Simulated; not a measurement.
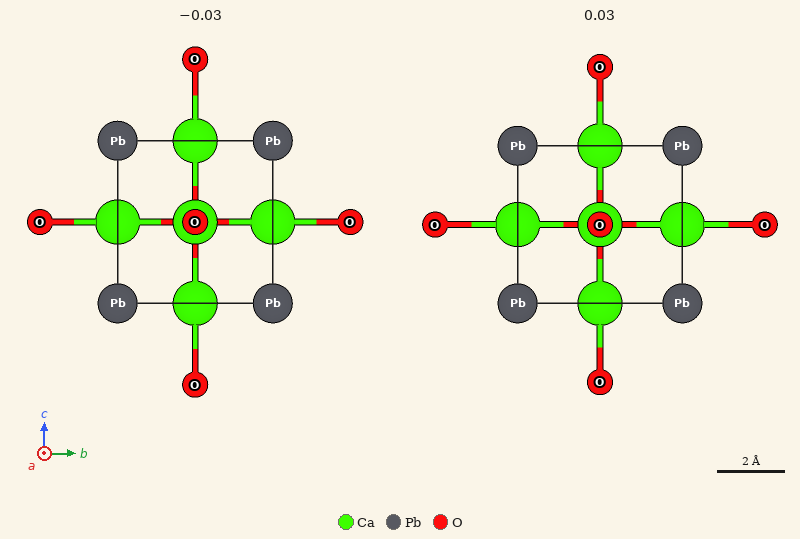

Crystalline Ca$_{3}$PbO (set up in Pm-3m), under biaxial strain in the a–b plane (c relaxed, atoms fixed by symmetry), with energies (extrapolated to zero smearing) counted from the relaxed crystal, which is the row at zero. The picture shows the first and the last member. The picture is a ball-and-stick view of the cell of the calculation, seen along the a axis.

Computed with an electronic-structure code: DFT PBEsol, scalar-relativistic, plane waves, PAW. (plane-wave cutoff 420 eV; k-point mesh 8 × 8 × 8; occupations gaussian; smearing width 0.1 eV; no spin polarisation; force threshold 0.008 eV/Å)

```
strain  energy (meV/atom)  a (Å)  c (Å)
 −0.03              17.41  4.655  4.879
 −0.02               7.49  4.703  4.851
 −0.01                  ?      ?      ?
   0.0               0.00  4.799  4.799
  0.01               1.70  4.847  4.775
  0.02               6.59  4.895  4.751
  0.03              14.30  4.943  4.727
```

Q: Fill in the missing row.

A: A parabola through three neighbouring rows (−0.03, −0.02, 0.0) gives, with Lagrange weights, (−0.3333)(17.41) + (1.0000)(7.49) + (0.3333)(0.00) = 1.69 meV/atom. The calculation gives 1.81 meV/atom (a = 4.751 Å, c = 4.825 Å). The estimate is 0.12 meV/atom too low. From the first member to the last: Ca–Ca 3.292 → 3.496 Å, Ca–O 2.328 → 2.472 Å, Ca–O 2.440 → 2.364 Å.

The whole series:

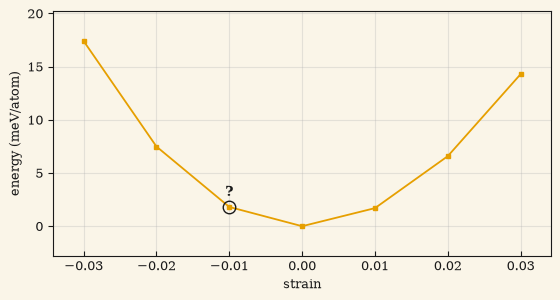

Whether another phase lies lower wasn't checked.

Wall times with 5 atoms in the input, where recorded: PBEsol single point, 7.7 s; PBEsol cell relaxation (6 runs), 45 to 62 s each. They ran on one thread of Arm Neoverse V1. Launch command: `dft run input.yaml --threads 1 --pin off --max-ram 2560MiB --backend cpu --events-out ev --progress --plain --runs-dir out`. This isn't a like-for-like benchmark. The hosts were shared with other jobs. The program was a development build.
